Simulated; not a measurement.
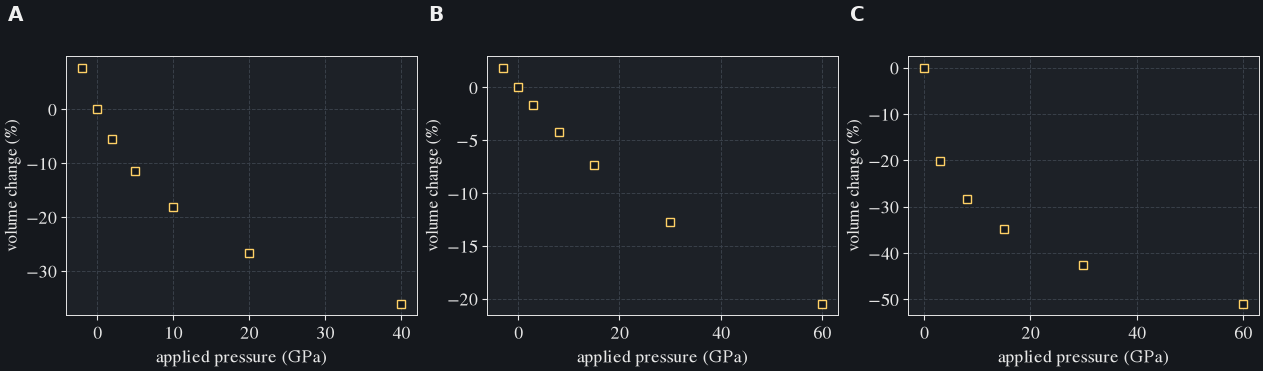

Each panel shows the volume change against applied pressure for one of these solids: CaTl, Pm-3m (No. 221), 29.7 Å³/atom; HfB, Fm-3m (No. 225), 14.1 Å³/atom; MgCl₂, P-3m1 (No. 164), 26.5 Å³/atom.

Computed with an electronic-structure code: volume, enthalpy and cell of a crystal along a series of hydrostatic pressures at zero temperature, keeping its symmetry; changes are against the given cell; the k mesh follows the cell and the gap; plane waves with PAW datasets, Γ-centred k mesh; energies extrapolated to zero smearing. Level: PBE, no spin polarisation.

**Which panel belongs to which solid?**

A is CaTl (volume change from −36.07 % to 7.71 %); B is HfB (volume change from −20.47 % to 1.87 %); C is MgCl₂ (volume change from −50.96 % to 0.00 %).

For MgCl₂, limits of the calculation: far from the equilibrium volume; odd k mesh can miss points on the zone edge; weakly bound, no dispersion correction.

Cost: 20 timed runs behind this (inputs of 2 to 3 atoms) took 3.6 to 19 s of wall time each (median 16 s), on 1 to 4 threads of Arm Neoverse V2 (where recorded). Some hosts were shared with other jobs. The program was a development build.
